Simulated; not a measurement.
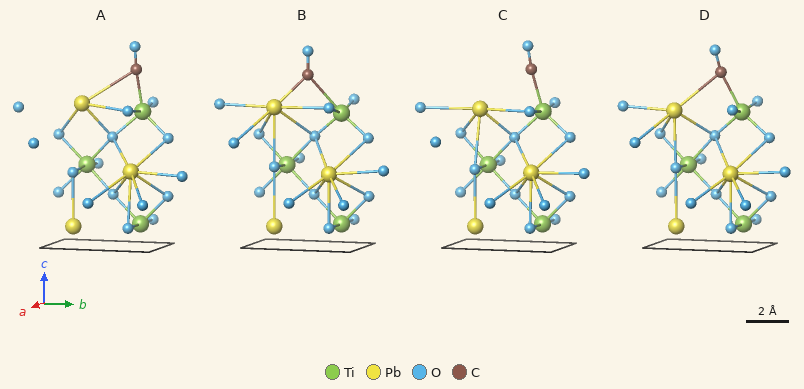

4 geometries from one constrained relaxation of a slab of composition Ti3Pb3CO8 (cut from the Pm-3m phase), in shuffled order. Style: ball-and-stick. Shown: the cell of the calculation, outlined in the plane, without the vacuum (origin shifted), slightly off an axis.

Case: CO put at a hollow Pb-Ti site. The slab is the (1 1 0) face of TiPbO3 with CO on it. 5 atoms are held fixed.

Computed with DFT PBEsol, scalar-relativistic, plane waves, PAW. (plane-wave cutoff 420 eV; k-point mesh 7 × 5 × 1; occupations gaussian; smearing width 0.05 eV; no spin polarisation; dipole correction; atoms relaxed in a fixed cell; force threshold 0.03 eV/Å; at most 70 steps)

Question: Order the frames from highest to lowest energy.

Answer: B, D, C, A. They are steps 0, 4, 8, 17, at +1.546 eV per cell of the calculation, +0.386 eV per cell of the calculation, +69.8 meV per cell of the calculation relative to the last. Over 16 accepted moves (17 points after the start) the energy falls by 1.546 eV per cell of the calculation. The largest force component left free by the constraints goes from 1.6 to 0.019 eV/Å. 1 step only repeated the SCF at the same geometry. The largest move is that of the C atom, 1.50 Å at 82° to the normal (+c side). Largest moves by element: C 1.50 Å, O 1.39 Å, Pb 0.70 Å, Ti 0.28 Å. The cell stays as it was. Some distances before and after: C–Pb 2.274 → 3.094 Å, O–Pb 2.883 → 3.506 Å, O–Pb 2.883 → 2.409 Å, O–Pb 2.896 → 3.353 Å. Bond angles that change, for instance: Ti–C–O 138.5° → 174.0°, O–Ti–C 94.5° → 122.3°, O–Ti–C 153.9° → 133.2°.

Limits of the set-up: the periodic images lie only 3.9 Å apart, so the values are limited by the cell's size.

Cost: the PBEsol relaxation behind this (15 atoms in its input) took 5.2 min of wall time on 2 threads of AMD EPYC 9R45 (Zen 5), with a peak memory of 1.3 GiB. The command was `dft run input.yaml --threads 2 --pin off --max-ram 5120MiB --backend cpu --events-out ev --progress --plain --runs-dir out`. The host was shared, so the time is rough. The program was a development build.
